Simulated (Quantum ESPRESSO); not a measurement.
# Electronic-structure run, with input and output: CuO

System: CuO (C2/c, 4 atoms in the cell).
Method: Kohn-Sham DFT of a periodic cell, PBE, unnamed-code NC SR PBE, no spin polarisation (Quantum ESPRESSO 7.5).

The structure derives from an entry of the Crystallography Open Database.

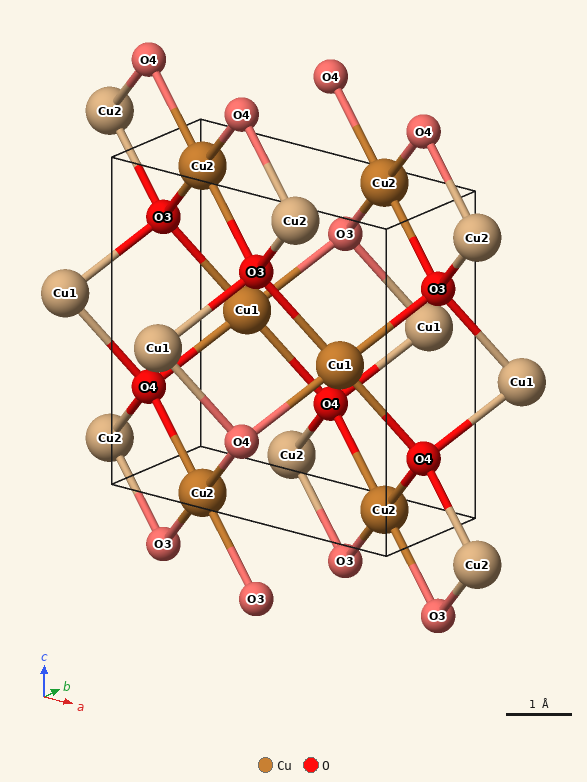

Fig. 1: The structure as given in the input (ball-and-stick view of the cell 2 times as large as that of the calculation, set on its symmetry axes, seen slightly off an axis; neighbours outside the cell are drawn fainter; atoms are numbered from 1 in the order of the input).

## Input file
```
&CONTROL
  calculation = 'scf'
  prefix = 'pwscf'
  outdir = './tmp'
  pseudo_dir = './pseudo'
  tprnfor = .true.
  tstress = .true.
  disk_io = 'low'
/
&SYSTEM
  ibrav = 0
  celldm(1) = 8
  nat = 4
  ntyp = 2
  ecutwfc = 92
  nbnd = 34
  occupations = 'smearing'
  smearing = 'fd'
  degauss = 0.00367493
/
&ELECTRONS
  conv_thr = 8d-10
  electron_maxstep = 120
  mixing_beta = 0.5
/
ATOMIC_SPECIES
Cu    63.5460 Cu.upf
O     15.9990 O.upf
CELL_PARAMETERS alat
  0.5531818906194  -0.4042360396340   0.0000000000000
  0.5531818906194   0.4042360396340   0.0000000000000
 -0.2007898793840   0.0000000000000   1.1947484912637
ATOMIC_POSITIONS crystal
Cu     0.5000000000    0.0000000000    0.5000000000
Cu     0.0000000000    0.5000000000    0.0000000000
O      0.4184000000    0.5816000000    0.7500000000
O      0.5816000000    0.4184000000    0.2500000000
K_POINTS automatic
10 10 5 0 0 0
```

## File bands.in
```
&CONTROL
  calculation = 'bands'
  prefix = 'pwscf'
  outdir = './tmp'
  pseudo_dir = './pseudo'
  disk_io = 'low'
  verbosity = 'high'
/
&SYSTEM
  ibrav = 0
  celldm(1) = 8
  nat = 4
  ntyp = 2
  ecutwfc = 92
  nbnd = 34
  occupations = 'smearing'
  smearing = 'fd'
  degauss = 0.00367493
/
&ELECTRONS
  conv_thr = 1d-08
  electron_maxstep = 120
  mixing_beta = 0.5
  diago_full_acc = .true.
  startingwfc = 'random'
/
ATOMIC_SPECIES
Cu    63.5460 Cu.upf
O     15.9990 O.upf
CELL_PARAMETERS alat
  0.5531818906194  -0.4042360396340   0.0000000000000
  0.5531818906194   0.4042360396340   0.0000000000000
 -0.2007898793840   0.0000000000000   1.1947484912637
ATOMIC_POSITIONS crystal
Cu     0.5000000000    0.0000000000    0.5000000000
Cu     0.0000000000    0.5000000000    0.0000000000
O      0.4184000000    0.5816000000    0.7500000000
O      0.5816000000    0.4184000000    0.2500000000
K_POINTS crystal
60
 0.0000000000  0.0000000000  0.0000000000 1
-0.0625000000 -0.0625000000  0.0000000000 1
-0.1250000000 -0.1250000000  0.0000000000 1
-0.1875000000 -0.1875000000  0.0000000000 1
-0.2500000000 -0.2500000000  0.0000000000 1
-0.3125000000 -0.3125000000  0.0000000000 1
-0.3750000000 -0.3750000000  0.0000000000 1
-0.4375000000 -0.4375000000  0.0000000000 1
-0.5000000000 -0.5000000000  0.0000000000 1
-0.5123923851 -0.5123923851  0.1637549418 1
-0.5247847702 -0.5247847702  0.3275098836 1
-0.5000000000 -0.5000000000  0.5000000000 1
-0.5667537928 -0.4332462072  0.5000000000 1
-0.6335075857 -0.3664924143  0.5000000000 1
-0.3664924143  0.3664924143  0.5000000000 1
-0.3206808625  0.3206808625  0.5000000000 1
-0.2748693107  0.2748693107  0.5000000000 1
-0.2290577589  0.2290577589  0.5000000000 1
-0.1832462072  0.1832462072  0.5000000000 1
-0.1374346554  0.1374346554  0.5000000000 1
-0.0916231036  0.0916231036  0.5000000000 1
-0.0458115518  0.0458115518  0.5000000000 1
 0.0000000000  0.0000000000  0.5000000000 1
-0.0594019037 -0.0594019037  0.5215612645 1
-0.1188038075 -0.1188038075  0.5431225291 1
-0.1782057112 -0.1782057112  0.5646837936 1
-0.2376076149 -0.2376076149  0.5862450582 1
-0.2970095186 -0.2970095186  0.6078063227 1
-0.3564114224 -0.3564114224  0.6293675873 1
-0.4158133261 -0.4158133261  0.6509288518 1
-0.4752152298 -0.4752152298  0.6724901164 1
-0.5000000000 -0.5000000000  0.0000000000 1
-0.5563658165 -0.4436341835  0.0000000000 1
-0.6127316330 -0.3872683670  0.0000000000 1
-0.3872683670  0.3872683670  0.0000000000 1
-0.3442385485  0.3442385485  0.0000000000 1
-0.3012087299  0.3012087299  0.0000000000 1
-0.2581789113  0.2581789113  0.0000000000 1
-0.2151490928  0.2151490928  0.0000000000 1
-0.1721192742  0.1721192742  0.0000000000 1
-0.1290894557  0.1290894557  0.0000000000 1
-0.0860596371  0.0860596371  0.0000000000 1
-0.0430298186  0.0430298186  0.0000000000 1
 0.0000000000  0.0000000000  0.0000000000 1
-0.0714285714  0.0000000000  0.0000000000 1
-0.1428571429  0.0000000000  0.0000000000 1
-0.2142857143  0.0000000000  0.0000000000 1
-0.2857142857  0.0000000000  0.0000000000 1
-0.3571428571  0.0000000000  0.0000000000 1
-0.4285714286  0.0000000000  0.0000000000 1
-0.5000000000  0.0000000000  0.0000000000 1
-0.5000000000  0.0000000000  0.5000000000 1
-0.4375000000  0.0000000000  0.4375000000 1
-0.3750000000  0.0000000000  0.3750000000 1
-0.3125000000  0.0000000000  0.3125000000 1
-0.2500000000  0.0000000000  0.2500000000 1
-0.1875000000  0.0000000000  0.1875000000 1
-0.1250000000  0.0000000000  0.1250000000 1
-0.0625000000  0.0000000000  0.0625000000 1
 0.0000000000  0.0000000000  0.0000000000 1
```

Run on 1 thread of Arm Neoverse V2, 24 GiB of memory available, shared host.

Command:
```bash
OMP_NUM_THREADS=1 pw.x -in pw.in > pw.out
OMP_NUM_THREADS=1 pw.x -in bands.in > bands.out
```

## Log
```
This program is part of the open-source Quantum ESPRESSO suite
     for quantum simulation of materials; please cite
         "P. Giannozzi et al., J. Phys.:Condens. Matter 21 395502 (2009);
         "P. Giannozzi et al., J. Phys.:Condens. Matter 29 465901 (2017);
         "P. Giannozzi et al., J. Chem. Phys. 152 154105 (2020);
          URL
     in publications or presentations arising from this work. More details at

     Message from routine setup:
     using ibrav=0 with symmetry is DISCOURAGED, use correct ibrav instead

     G-vector sticks info
     --------------------
     sticks:   dense  smooth     PW     G-vecs:    dense   smooth      PW
     Sum         833     833    249                32655    32655    5339

     Using Slab Decomposition

     bravais-lattice index     =            0
     lattice parameter (alat)  =       8.0000  a.u.
     unit-cell volume          =     273.5769 (a.u.)^3
     number of atoms/cell      =            4
     number of atomic types    =            2
     number of electrons       =        50.00
     number of Kohn-Sham states=           34
     kinetic-energy cutoff     =      92.0000  Ry
     charge density cutoff     =     368.0000  Ry
     scf convergence threshold =      8.0E-10
     mixing beta               =       0.5000
     number of iterations used =            8  plain     mixing
     Exchange-correlation= PBE
                           (   1   4   3   4   0   0   0)

     celldm(1)=   8.000000  celldm(2)=   0.000000  celldm(3)=   0.000000
     celldm(4)=   0.000000  celldm(5)=   0.000000  celldm(6)=   0.000000

     crystal axes: (cart. coord. in units of alat)
               a(1) = (   0.553182  -0.404236   0.000000 )
               a(2) = (   0.553182   0.404236   0.000000 )
               a(3) = (  -0.200790   0.000000   1.194748 )

     reciprocal axes: (cart. coord. in units 2 pi/alat)
               b(1) = (  0.903862 -1.236901  0.151903 )
               b(2) = (  0.903862  1.236901  0.151903 )
               b(3) = ( -0.000000  0.000000  0.836996 )

     PseudoPot. # 1 for Cu read from file:
     Cu.upf
     Pseudo is Norm-conserving + core correction, Zval = 19.0
    unnamed make-channels, of a published file: Generated using ONCVPSP code by D. R.
     Using radial grid of 1492 points,  7 beta functions with:
                l(1) =   0
                l(2) =   0
                l(3) =   1
                l(4) =   1
                l(5) =   2
                l(6) =   2
                l(7) =   3

     PseudoPot. # 2 for O  read from file:
     O.upf
     Pseudo is Norm-conserving + core correction, Zval =  6.0
    unnamed make-channels, of a published file: Generated using ONCVPSP code by D. R.
     Using radial grid of  936 points,  5 beta functions with:
                l(1) =   0
                l(2) =   0
                l(3) =   1
                l(4) =   1
                l(5) =   2

     atomic species   valence    mass     pseudopotential
     Cu               19.00    63.54600     Cu( 1.00)
     O                 6.00    15.99900     O ( 1.00)

      4 Sym. Ops., with inversion, found ( 2 have fractional translation)

   Cartesian axes

     site n.     atom                  positions (alat units)
         1        Cu     tau(   1) = (   0.1761960  -0.2021180   0.5973742  )
         2        Cu     tau(   2) = (   0.2765909   0.2021180   0.0000000  )
         3        O      tau(   3) = (   0.4025895   0.0659713   0.8960614  )
         4        O      tau(   4) = (   0.5029844  -0.0659713   0.2986871  )

     number of k points=   141  Fermi-Dirac smearing, width (Ry)=  0.0037

     Number of k-points >= 100: set verbosity='high' to print them.

     Dense  grid:    32655 G-vectors     FFT dimensions: (  36,  36,  60)

     Initial potential from superposition of free atoms

     starting charge      49.9993, renormalised to      50.0000
     Starting wfcs are   28 randomized atomic wfcs +    6 random wfcs

     Self-consistent Calculation

     iteration #  1     ecut=    92.00 Ry     beta= 0.50
     Davidson diagonalization with overlap
     ethr =  1.00E-02,  avg # of iterations =  4.5

     total energy              =    -826.13517309 Ry
     estimated scf accuracy    <       2.00980305 Ry

     iteration #  2     ecut=    92.00 Ry     beta= 0.50
     Davidson diagonalization with overlap
     ethr =  4.02E-03,  avg # of iterations =  2.0

     total energy              =    -826.68504676 Ry
     estimated scf accuracy    <       2.64384579 Ry

     iteration #  3     ecut=    92.00 Ry     beta= 0.50
     Davidson diagonalization with overlap
     ethr =  4.02E-03,  avg # of iterations =  1.8

     total energy              =    -827.06369814 Ry
     estimated scf accuracy    <       0.01561085 Ry

     iteration #  4     ecut=    92.00 Ry     beta= 0.50
     Davidson diagonalization with overlap
     ethr =  3.12E-05,  avg # of iterations =  2.9

     total energy              =    -827.07107688 Ry
     estimated scf accuracy    <       0.00570065 Ry

     iteration #  5     ecut=    92.00 Ry     beta= 0.50
     Davidson diagonalization with overlap
     ethr =  1.14E-05,  avg # of iterations =  2.2

     total energy              =    -827.07188845 Ry
     estimated scf accuracy    <       0.00025587 Ry

     iteration #  6     ecut=    92.00 Ry     beta= 0.50
     Davidson diagonalization with overlap
     ethr =  5.12E-07,  avg # of iterations =  2.5

     total energy              =    -827.07191331 Ry
     estimated scf accuracy    <       0.00023535 Ry

     iteration #  7     ecut=    92.00 Ry     beta= 0.50
     Davidson diagonalization with overlap
     ethr =  4.71E-07,  avg # of iterations =  2.0

     total energy              =    -827.07194372 Ry
     estimated scf accuracy    <       0.00000335 Ry

     iteration #  8     ecut=    92.00 Ry     beta= 0.50
     Davidson diagonalization with overlap
     ethr =  6.69E-09,  avg # of iterations =  2.1

     total energy              =    -827.07194449 Ry
     estimated scf accuracy    <       0.00000075 Ry

     iteration #  9     ecut=    92.00 Ry     beta= 0.50
     Davidson diagonalization with overlap
     ethr =  1.51E-09,  avg # of iterations =  1.0

     total energy              =    -827.07194452 Ry
     estimated scf accuracy    <       0.00000007 Ry

     iteration # 10     ecut=    92.00 Ry     beta= 0.50
     Davidson diagonalization with overlap
     ethr =  1.43E-10,  avg # of iterations =  2.0

     total energy              =    -827.07194453 Ry
     estimated scf accuracy    <          5.6E-09 Ry

     iteration # 11     ecut=    92.00 Ry     beta= 0.50
     Davidson diagonalization with overlap
     ethr =  1.11E-11,  avg # of iterations =  2.0

     End of self-consistent calculation

     Number of k-points >= 100: set verbosity='high' to print the bands.

     the Fermi energy is    12.5429 ev

!    total energy              =    -827.07194453 Ry
     estimated scf accuracy    <          2.2E-10 Ry
     smearing contrib. (-TS)   =      -0.00144158 Ry
     internal energy E=F+TS    =    -827.07050295 Ry

     The total energy is F=E-TS. E is the sum of the following terms:
     one-electron contribution =    -489.68476733 Ry
     hartree contribution      =     271.79270426 Ry
     xc contribution           =    -112.00950687 Ry
     ewald contribution        =    -497.16893300 Ry

     convergence has been achieved in  11 iterations

     Forces acting on atoms (cartesian axes, Ry/au):

     atom    1 type  1   force =     0.00000000    0.00000000   -0.00000000
     atom    2 type  1   force =     0.00000000   -0.00000000    0.00000000
     atom    3 type  2   force =    -0.00000000   -0.00984848   -0.00000000
     atom    4 type  2   force =     0.00000000    0.00984848   -0.00000000

     Total force =     0.013928     Total SCF correction =     0.000006

     Computing stress (Cartesian axis) and pressure

          total   stress  (Ry/bohr**3)                   (kbar)     P=       56.91
   0.00036673  -0.00000000  -0.00007464           53.95       -0.00      -10.98
   0.00000000   0.00046739   0.00000000            0.00       68.75        0.00
  -0.00007464  -0.00000000   0.00032648          -10.98       -0.00       48.03

=------------------------------------------------------------------------------=
   JOB DONE.
=------------------------------------------------------------------------------=
```

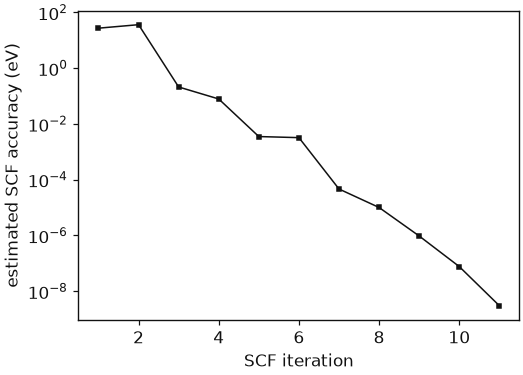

Fig. 2: Convergence of the self-consistent field: estimated SCF accuracy against the iteration. The field takes 11 iterations in all.

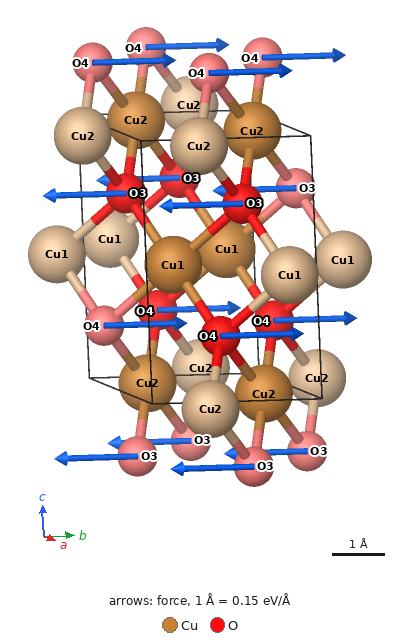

Fig. 3: Forces on the atoms as blue arrows (ball-and-stick view of the cell 2 times as large as that of the calculation, set on its symmetry axes, seen slightly off an axis; neighbours outside the cell are drawn fainter; atoms are numbered from 1 in the order of the input). The largest act on O3, O4 (0.25 eV/Å). The geometry is not a stationary point of this energy.

## Key numbers

| quantity | value |
| --- | --- |
| outcome | converged |
| space group (tolerance 0.01 Å) | C2/c (15) |
| electrons treated | 50 |
| free energy | −11252.8871 eV |
| Fermi energy of the self-consistent step | 12.543 eV |
| gap on the k-point mesh | none (metallic) |
| pressure | 5.69 GPa |
| largest force (length of the vector) | 0.253 eV/Å |
| wall time | 6.2 min |
| peak memory | 0.37 GiB |

## Remarks

The run has no spin polarisation, so a magnetic state may lie lower. The cell is under a pressure of 5.7 GPa at this level, so it is not at its volume of zero pressure.
